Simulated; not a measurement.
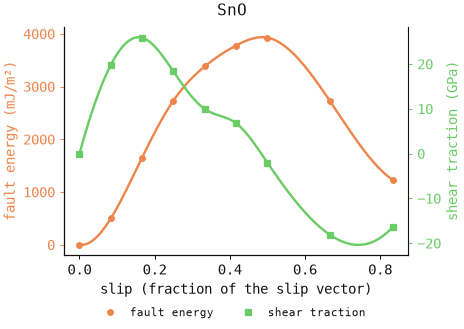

Computed with an electronic-structure code: rigid slide of a crystal across a plane by tilting cell vector c, one fault a cell, unrelaxed, by plane-wave density functional theory with PAW datasets, free energies less that of the undisturbed cell; scalar-relativistic. Level: PBEsol, no spin polarisation.

- wave cutoff: 420 eV
- k mesh: 8×5×3
- occupations: Gaussian
- smearing width: 0.05 eV
- k shift: (0, 0, 0) (mesh steps)
- start: relaxed
- height of the cut: 0 (fraction of cell vector c)
- slip vector: (0, 1) (multiples of cell vectors a and b)

Structure:
```yaml
crystal:
  lattice:
    - [-3.31561, 0.00000, 0.00000]
    - [0.00000, -5.70500, 0.00000]
    - [0.00000, 0.00000, 11.68249]
  atoms:
    - { symbol: Sn, position: [0.00000, 0.76621, 0.88369] }
    - { symbol: Sn, position: [0.00000, 0.76621, 0.21702] }
    - { symbol: Sn, position: [0.00000, 0.76621, 0.55036] }
    - { symbol: Sn, position: [0.50000, 0.23379, 0.71702] }
    - { symbol: Sn, position: [0.50000, 0.23379, 0.05036] }
    - { symbol: Sn, position: [0.50000, 0.23379, 0.38369] }
    - { symbol: O, position: [0.00000, 0.11464, 0.94958] }
    - { symbol: O, position: [0.00000, 0.11464, 0.28291] }
    - { symbol: O, position: [0.00000, 0.11464, 0.61624] }
    - { symbol: O, position: [0.50000, 0.88536, 0.78291] }
    - { symbol: O, position: [0.50000, 0.88536, 0.11624] }
    - { symbol: O, position: [0.50000, 0.88536, 0.44958] }
```

Fault energy and shear traction against slip for SnO, space group Pmn2_1 (No. 31).

The highest fault energy among the points, a lower bound to the barrier to rigid slip along this vector, is 3930 mJ/m² at slip 0.5; no local minimum, hence no metastable fault, shows among the points. The shear traction goes from 0.00 GPa at slip 0.0000 to −16.42 GPa at 0.8333, not monotonically, with a high of 25.88 GPa at 0.1667 and a low of −18.15 GPa at 0.6667. The spacing at cut is 1.18 Å.

Caveats: gap closes along the scan on a mesh chosen for the insulator; odd k mesh can miss points on the zone edge.

Time and hardware: 9 of the runs behind this (PBEsol single point; inputs of 12 atoms) took 44 to 72 s of wall time each (median 54 s), on 2 threads of Intel Xeon at 2.5 GHz (Skylake/Cascade Lake). Launch command: `dft run input.yaml --threads 2 --pin off --max-ram 5120MiB --backend cpu --events-out ev --progress --plain --runs-dir out`. The hosts were shared with other jobs. The program was a development build.
